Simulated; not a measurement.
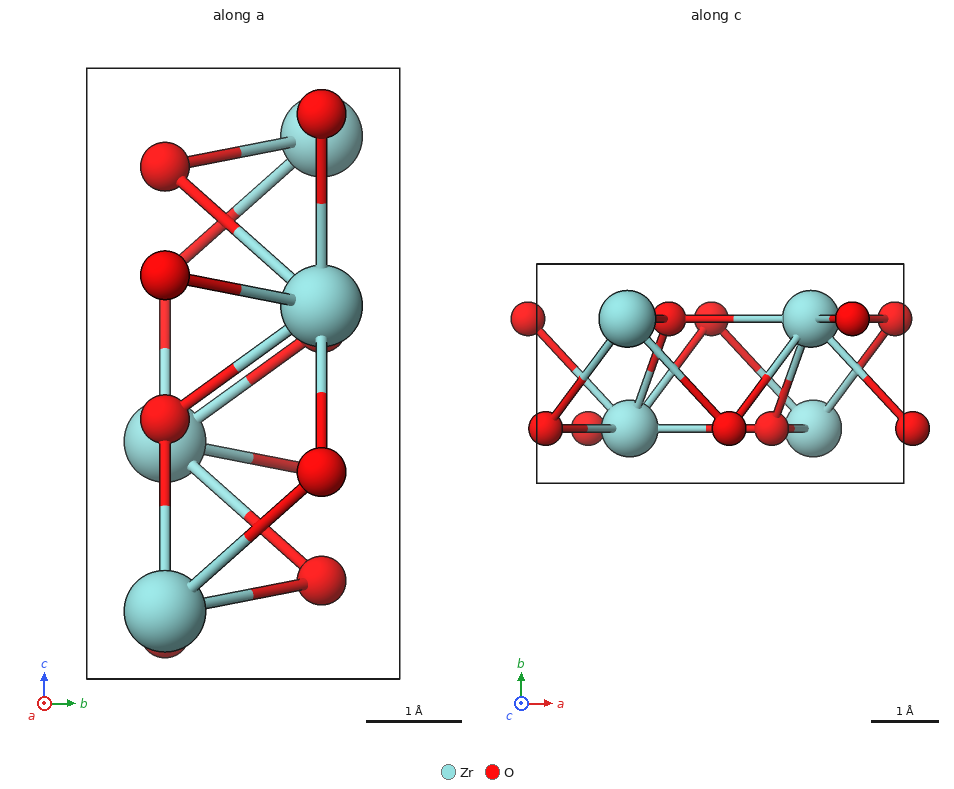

We look at a ball-and-stick model of the crystal along the a axis and along the c axis. The parallelepiped is the simulation cell.

Input for the calculation:
```yaml
crystal:
  lattice:
    - [5.5521943837, 0.0, 0.0]
    - [0.0, 3.3194291308, 0.0]
    - [0.0, 0.0, 6.4724009709]
  atoms:
    - { symbol: Zr, position: [0.7531945014, 0.25, 0.1109481649] }
    - { symbol: Zr, position: [0.2468054986, 0.75, 0.8890518351] }
    - { symbol: Zr, position: [0.2531945014, 0.25, 0.3890518351] }
    - { symbol: Zr, position: [0.7468054986, 0.75, 0.6109481649] }
    - { symbol: O, position: [0.9758101253, 0.75, 0.3388961054] }
    - { symbol: O, position: [0.0241898747, 0.25, 0.6611038946] }
    - { symbol: O, position: [0.4758101253, 0.75, 0.1611038946] }
    - { symbol: O, position: [0.5241898747, 0.25, 0.8388961054] }
    - { symbol: O, position: [0.8599551285, 0.75, 0.9253773558] }
    - { symbol: O, position: [0.1400448715, 0.25, 0.0746226442] }
    - { symbol: O, position: [0.3599551285, 0.75, 0.5746226442] }
    - { symbol: O, position: [0.6400448715, 0.25, 0.4253773558] }
kpoints:
  mp_grid: { grid: [4, 6, 4] }
hamiltonian:
  xc: pbesol
scf:
  occupations: { method: fixed }
phonons:
  method: dfpt
  dielectric: true
  qpoints: [[0, 0, 0]]
  rigid_motions: translations
```

The calculation: DFT, PBEsol, plane waves, PAW, with a 420 eV plane-wave basis, a 4×6×4 grid in reciprocal space, no spin polarisation.

### What is the electronic character?

A semiconductor at this level, with a gap of 2.83 eV, direct.

### What value of the electronic dielectric constant results?

ε∞ averages 6.3.

Origin of the cell: a structure listed in the Materials Project. Earlier steps of the study, as a rule a relaxation of our own, may have changed the cell and positions, so they can lie some per cent off the listed ones. The program was used for an electronic-structure calculation on it.

Cost: the PBEsol phonon run behind this took 31 s of wall time on one NVIDIA H100 GPU, with 2 threads of AMD EPYC 7R13 (Zen 3). The host was shared, so the time is rough. The program was a development build.
